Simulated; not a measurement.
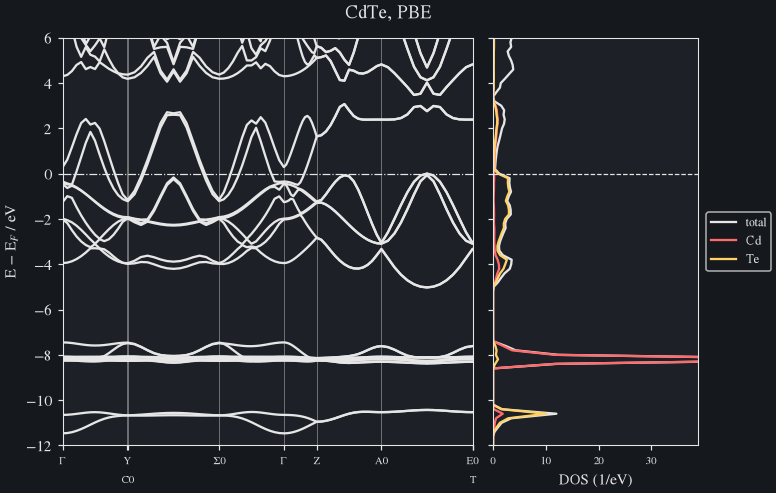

Band structure and density of states of CdTe, space group Cmcm (No. 63), 4 atoms in the cell. Method: DFT, PBE, all-electron LAPW, scalar-relativistic, no spin polarisation, 9×9×6 k mesh, Fermi-Dirac smearing of 0.05 eV. Energies are counted from the Fermi level. The path runs straight from each named point to the next. The partial curves are projected on atomic shells; they sum to less than the total at higher energies, where shells without a projector contribute.

A metal: bands cross the Fermi level along this path. At Σ0 the nearest levels lie 1.14 eV below and 4.19 eV above the Fermi level. The density of states at the Fermi level isn't well fixed here: it changes fast, and within 0.3 eV it runs from 0.37 to 3.1 per eV and cell.

Run time: the run behind this (4 atoms in its input) took 2.3 min (wall time) on one thread of Intel Xeon Platinum 8259CL (Skylake/Cascade Lake), with a peak memory of 0.96 GiB. The host was shared, and the program was a development build.
